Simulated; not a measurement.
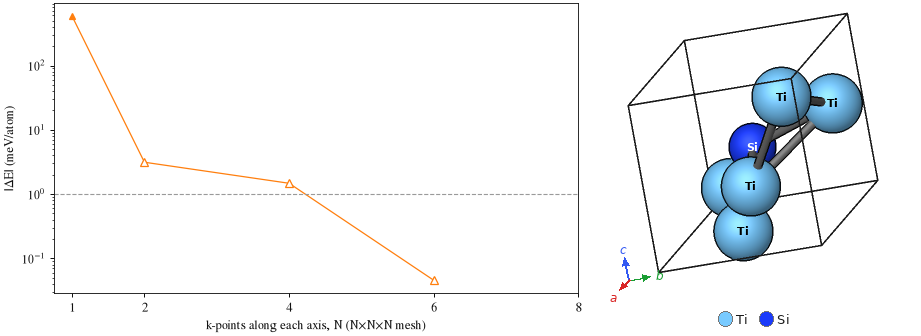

Beside the plot: the structure.

Scan of the k-point mesh.
Ti₅Si (P1, 6 atoms in the cell); DFT PBE, scalar-relativistic, plane waves, PAW; cutoff 420 eV, Gaussian smearing of 0.1 eV.
ΔE is the free energy less its value at the densest setting, 8×8×8.
Dashed lines or grey bands mark the tolerance: 1 meV/atom.
On logarithmic panels, open markers lie below the reference value and filled ones above.
The atoms sit off their equilibrium sites.

### What is enough for the free energy to 1 meV/atom?

The free energy is within 1 meV/atom of the densest setting's value from 6×6×6 on. It is off by 580 meV/atom at 1×1×1, 3.1 meV/atom at 2×2×2 and 1.5 meV/atom at 4×4×4. The system is metallic at this level, and the Fermi surface makes the k-point sum converge slowly and unevenly.

Timing: 5 timed runs behind this (PBE single point; inputs of 6 atoms) took 1.2 to 96 s of wall time each (median 13 s), on one thread of Intel Xeon Platinum 8259CL (Skylake/Cascade Lake). The hosts were shared with other jobs. The program was a development build.
